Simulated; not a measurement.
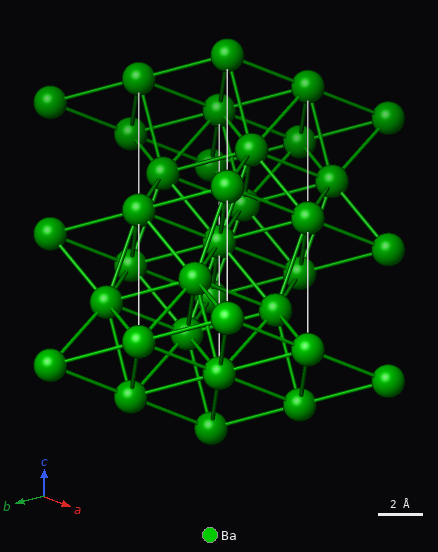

Reference structure: a symmetric starting cell of Ba (made from another compound by putting Ba in place of Ca). Style: ball-and-stick. Shown: the cell of the calculation, repeated 2 × 2 × 1 with one cell outlined, from a free direction.

Method: DFT PBE, scalar-relativistic, plane waves, PAW. Settings: plane-wave cutoff 420 eV; k-point mesh 12 × 12 × 4; occupations gaussian; smearing width 0.1 eV; no spin polarisation.

The variant: All lengths are scaled by +4.0 % (volume +12.3 %), the atoms keeping their fractional coordinates. No relaxation follows. The starting cell wasn't computed here and needn't be at equilibrium, so pressure and forces aren't due to the change alone.

Predict the response.

Near-neighbour distances before and after: Ba–Ba 4.484 → 4.661 Å, Ba–Ba 4.471 → 4.648 Å. The space group stays P6_3/mmc (No. 194). The pressure is −0.8 GPa (not all of it need come from the change, since the unchanged cell can be under pressure at this level too). All forces vanish by symmetry.

Drawn alike, the variant:

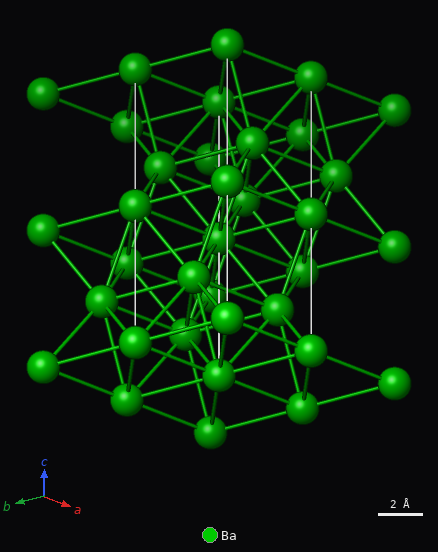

Timing: the PBE single point behind this (4 atoms in its input) needed 28 s of wall time on one thread (processor not recorded). Launch command: `dft run input.yaml --threads 1 --pin off --max-ram 1331MiB --backend cpu --events-out ev --progress --plain --runs-dir out`. The program was a development build.
